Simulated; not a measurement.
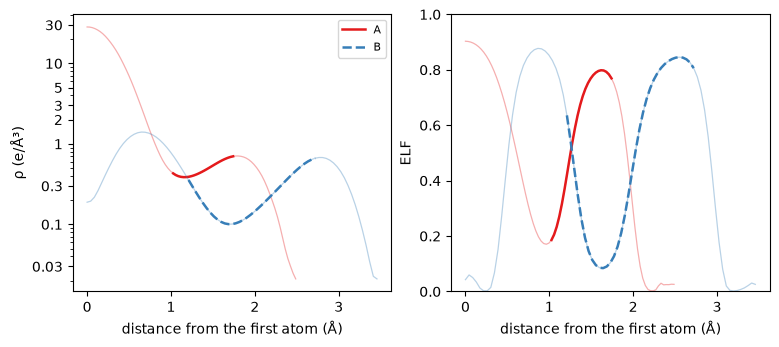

Figure. BaMn₂P₂. Valence charge density (pseudo) and ELF along straight lines between neighbouring atoms. Thin, pale parts lie inside the atomic spheres.

Space group I4/mmm; not relaxed (largest force 0.8 eV/Å); computed pressure about −20 GPa in this cell; the SCF solution may not be the lowest one; the program warned that another magnetic order may lie lower; spin-polarised.

The calculation used an electronic-structure code, Kohn-Sham DFT of a periodic cell, RPBE with D3(BJ), built-in PAW.

The density is the valence pseudo-density of a PAW calculation; it isn't the true density close to the nuclei.

> Which curve belongs to which contact (Ba–P and Mn–P)? The first atom named is at distance zero.

Curve A: Mn–P (2.49 Å): ρ is about 0.4 e/Å³ halfway; the ELF peaks at about 0.80 in the valence shell of P, 0.9 Å from its nucleus, and is about 0.50 at the midpoint. Curve B: Ba–P (3.46 Å): ρ at the midpoint is about 0.1 e/Å³; the ELF peaks at about 0.85 in the valence shell of P, 0.9 Å from its nucleus, and drops to about 0.10 between the two atoms: no shared electron pair shows on this line.

The RPBE+D3(BJ) single point behind this (5 atoms in its input) needed 24 s on 2 threads of Intel Xeon Platinum 8488C (Sapphire Rapids), with a peak memory of 0.77 GiB. Launch command: `dft run input.yaml --threads 2 --pin off --max-ram 5120MiB --backend cpu --events-out ev --progress --plain --runs-dir out`. The host was shared with other jobs. The program was a development build.
